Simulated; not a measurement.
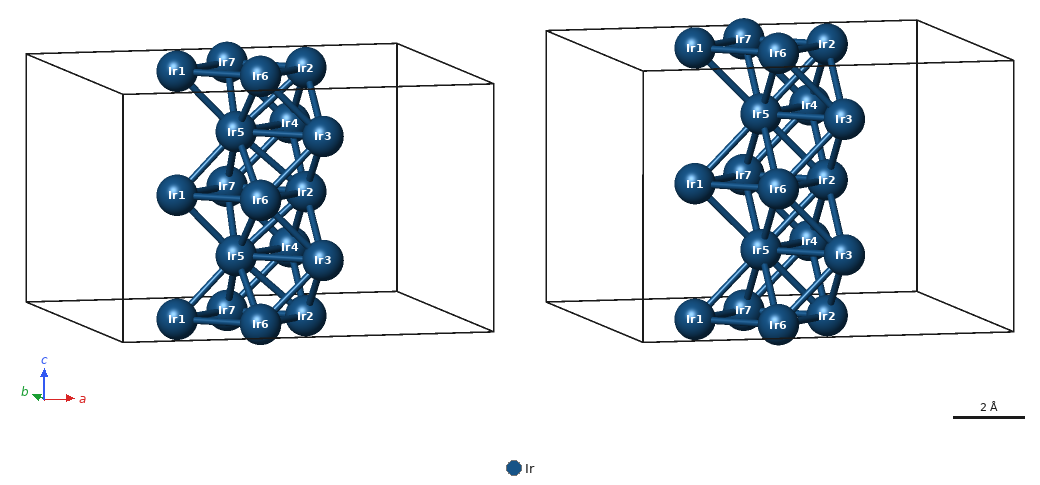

Two geometries of a wire of composition Ir, drawn at one scale. One is the start of a relaxation, the other its converged end. The picture is a ball-and-stick view of the 2 repeat of the cell, with the vacuum cut short, seen slightly off an axis.

The calculation used an electronic-structure code, DFT PBE, scalar-relativistic, plane waves, PAW. Settings: plane-wave cutoff 420 eV; k-point mesh 1 × 1 × 14; occupations gaussian; smearing width 0.05 eV; no spin polarisation; cell relaxed at fixed a, b, alpha, beta, gamma; force threshold 0.02 eV/Å; at most 45 steps.

Which one is relaxed?

Answer. The left one is the relaxed one. Case: wire along [0 0 1], 7 atoms a period. Ir5 moves most relative to the structure's centre: 0.14 Å. Along the periodic axis the drawn cell goes c 7.741 → 7.075 Å (−8.6 %). Near-neighbour distances that change, for instance: Ir1–Ir5 2.737 → 2.475 Å, Ir3–Ir6 2.737 → 2.551 Å, Ir2–Ir3 2.737 → 2.562 Å, Ir5–Ir6 2.737 → 2.589 Å. Among the angles between lasting bonds that change: Ir4–Ir7–Ir5 60.0° → 65.2°, Ir1–Ir7–Ir5 60.0° → 55.6°, Ir5–Ir7–Ir5 90.0° → 86.2°. After 6 accepted moves (7 points after the start) the energy has fallen by 1.918 eV per cell of the calculation. Largest force component: 3.1 eV/Å at the start, 0.0071 eV/Å at the end. The SCF was repeated once at an unchanged geometry on a basis and grid sized afresh for the cell, which shifted the energy by 6.6 meV per cell of the calculation at most. The run took 85 s on 4 threads of Arm Neoverse V2, on a shared host, peak memory 1.3 GiB.

Limits of the set-up: the k-point mesh may be coarse for a cell with partly filled bands.
